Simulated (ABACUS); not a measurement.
# Ta₂N: 7 runs along one coordinate

System: Ta₂N (P-3m1, 3 atoms in the cell).
Method: Kohn-Sham DFT of a periodic cell, PBE, PseudoDojo NC SR 0.4.1 PBE standard, no spin polarisation (ABACUS 3.10.1).

The 7 runs differ only in the geometry, by an even scaling of the cell at fixed fractional positions. The structure derives from a Materials Project entry.

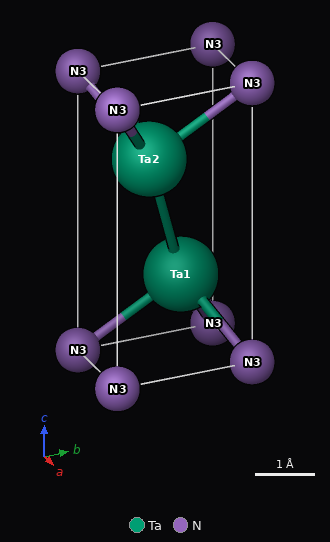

Figure 1. The structure of run 4 (ball-and-stick view of the cell of the calculation, seen slightly off an axis; atoms are numbered from 1 in the order of the input).

## Input of run 4
```
INPUT_PARAMETERS
suffix              Ta2N
calculation         scf
basis_type          lcao
pseudo_dir          ./
orbital_dir         ./
symmetry            1
dft_functional      pbe
ecutwfc             100
pseudo_rcut         10
nspin               1
nbands              20
ks_solver           genelpa
smearing_method     fd
smearing_sigma      0.00367493
scf_thr             1e-07
scf_nmax            100
mixing_type         broyden
mixing_beta         0.7
cal_force           1
cal_stress          1
out_mul             1
```

## File STRU of run 4
```
ATOMIC_SPECIES
Ta 180.9479 Ta.upf
N 14.0070 N.upf

NUMERICAL_ORBITAL
Ta_confined-atom_7au_3s2p2d1f.orb
N_confined-atom_6au_2s2p1d.orb

LATTICE_CONSTANT
1.8897261246

LATTICE_VECTORS
3.1128615060 0.0000000000 0.0000000000
-1.5564307530 2.6958171426 0.0000000000
0.0000000000 0.0000000000 4.8698410000

ATOMIC_POSITIONS
Direct

Ta
0.0
2
0.3333333333 0.6666666667 0.2547110000 1 1 1
0.6666666667 0.3333333333 0.7452890000 1 1 1

N
0.0
1
0.0000000000 0.0000000000 0.0000000000 1 1 1
```

## File KPT of run 4
```
K_POINTS
0
Gamma
10 10 6 0 0 0
```

Command:
```bash
OMP_NUM_THREADS=1 mpirun -np 4 abacus > log
```

Lattice vectors (Å) and fractional positions of run 4:
```
   3.112862    0.000000    0.000000
  -1.556431    2.695817    0.000000
   0.000000    0.000000    4.869841
Ta  0.333333  0.666667  0.254711
Ta  0.666667  0.333333  0.745289
N   0.000000  0.000000  0.000000
```

Run 5 differs from it as follows:
```diff
-3.1128615060 0.0000000000 0.0000000000
--1.5564307530 2.6958171426 0.0000000000
-0.0000000000 0.0000000000 4.8698410000
+3.1334770837 0.0000000000 0.0000000000
+-1.5667385418 2.7136707566 0.0000000000
+0.0000000000 0.0000000000 4.9020925425
```

## Results, with one run withheld

| run | volume per atom (Å³) | free energy per atom, from the lowest run given (meV) | pressure (GPa) |
| --- | --- | --- | --- |
| 1 | 12.805 | 43.49 | 18.81 |
| 2 | 13.077 | 17.76 | 11.59 |
| 3 | 13.350 | 3.66 | 5.11 |
| 4 | 13.622 | 0.00 | −0.71 |
| 5 | 13.895 | ? | ? |
| 6 | 14.167 | 19.93 | −10.65 |
| 7 | 14.439 | 41.68 | −14.87 |

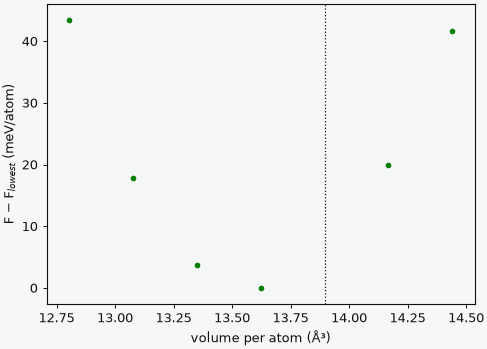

Figure 2. Free energy per atom of the runs given; the dotted line marks run 5.

Estimate the energy of run 5 from the others.

A cubic polynomial in V^(−2/3) (the Birch–Murnaghan form), fitted to the 6 runs given, misses them by at most 0.02 meV per atom. With x = V^(−2/3) − 0.17589 Å⁻², it reads F = −0.013887 + 461.08 x + 8.6386e+05 x² + 8.0014e+05 x³ (meV per atom). At run 5 it gives 5.76 meV per atom, and the run itself gives 5.74. The slope of the fit gives a pressure −dF/dV of −5.96 GPa there, and the run prints −5.94 GPa. The fit has its minimum at 13.587 Å³ per atom, where V d²F/dV² gives 279 GPa. Cell shape and fractional positions are held, so this is the stiffness under even scaling; the relaxed bulk modulus wasn't computed.

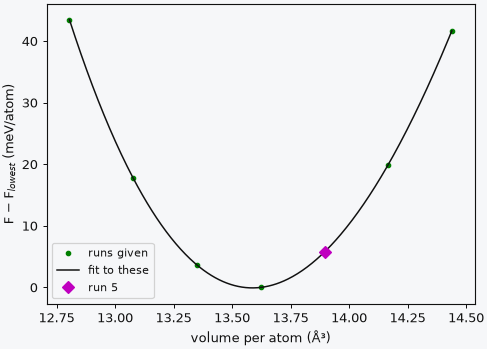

Figure 3. The fit and the withheld run.

## Some lines of the output (run 5)
```
[...]
 E_Fermi        1.3920011616         18.9391474204
 E_Fermi        1.4002685978         19.0516316609
 E_Fermi        1.3974982366         19.0139389621
 E_Fermi        1.3980641154         19.0216381385
 E_Fermi        1.3984182004         19.0264557129
 E_Fermi        1.3983979351         19.0261799886
 E_Fermi        1.3984030961         19.0262502073
 E_Fermi        1.3984023194         19.0262396406
 E_KS(sigma->0) -281.3250901418      -3827.6242162919
 E_Fermi        1.3984022358         19.0262385033
 final etot is -3827.6311809 eV
 EFERMI = 19.026238503 eV
 TOTAL-PRESSURE: -59.439101 KBAR
 !FINAL_ETOT_IS -3827.6311808664927412 eV
```

Notes: Points of doubt noted for this run: home made orbitals. Spin–orbit coupling is left out, which matters for Ta. The cell holds an odd number of electrons but the run has no spin polarisation.

Wall times with 3 atoms in the input: PBE single point, 7.3 s; PBE equation of state (6 runs), 6.4 to 7.8 s each. They ran on 4 MPI ranks of Intel Xeon Platinum 8581C (Emerald Rapids). The times give a sense of scale, and aren't a controlled comparison. The hosts were shared with other jobs.
